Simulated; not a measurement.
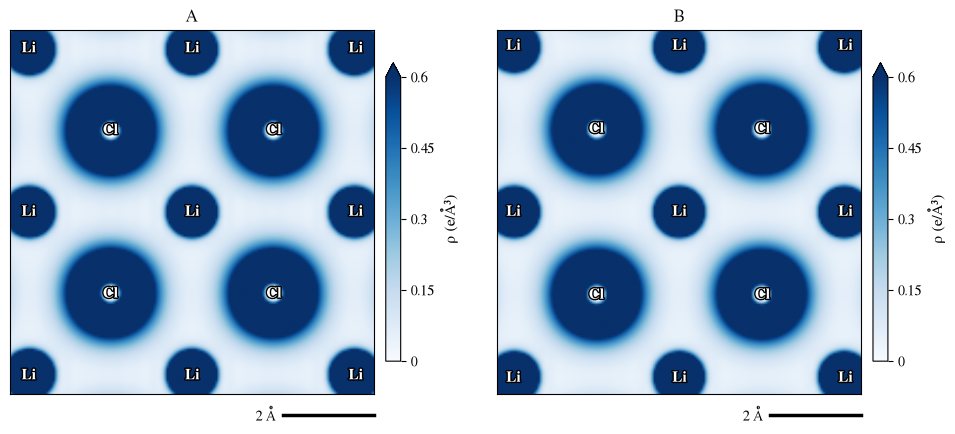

LiCl. The valence charge density (pseudo) of two cells that differ in size, on the (110) plane of each (indices in the axes of the calculation cell), at one length scale and on one colour scale; one has 16.4 and the other 17.1 Å³ an atom.

Space group I4/mmm.

The calculation used DFT r2SCAN, scalar-relativistic, plane waves, PAW.

The density is the valence pseudo-density of a PAW calculation; it isn't the true density close to the nuclei.

The larger cell:

```yaml
crystal:
  lattice:
    - [0.00000, 2.56476, 2.60323]
    - [2.56476, 0.00000, 2.60323]
    - [2.56476, 2.56476, 0.00000]
  atoms:
    - { symbol: Li, position: [0.00000, 0.00000, 0.00000] }
    - { symbol: Cl, position: [0.50000, 0.50000, 0.50000] }
```

The smaller cell: a = 3.600 Å, b = 3.600 Å, c = 3.573 Å, α = 60.25°, β = 60.25°, γ = 59.50°.

Which is the denser cell? Describe the effect of the change.

Answer. Panel A is the smaller cell, by 4 % in volume. From the larger cell to the smaller, the shortest Li–Cl contact goes from 2.56 to 2.53 Å, and the density at its midpoint from 0.22 to 0.23 e/Å³; the pressure goes from −0.8 to 0.8 GPa; the Kohn–Sham gap goes from 7.1 eV to 7.4 eV.

Of two timed runs behind this (r2SCAN single point; inputs of 2 atoms), the shorter took 4.1 s of wall time and the longer 4.2 s, on one thread of Arm Neoverse V1. Launch command: `dft run input.yaml --threads 1 --pin off --max-ram 2560MiB --backend cpu --events-out ev --progress --plain --runs-dir out`. The hosts were shared with other jobs. The program was a development build.
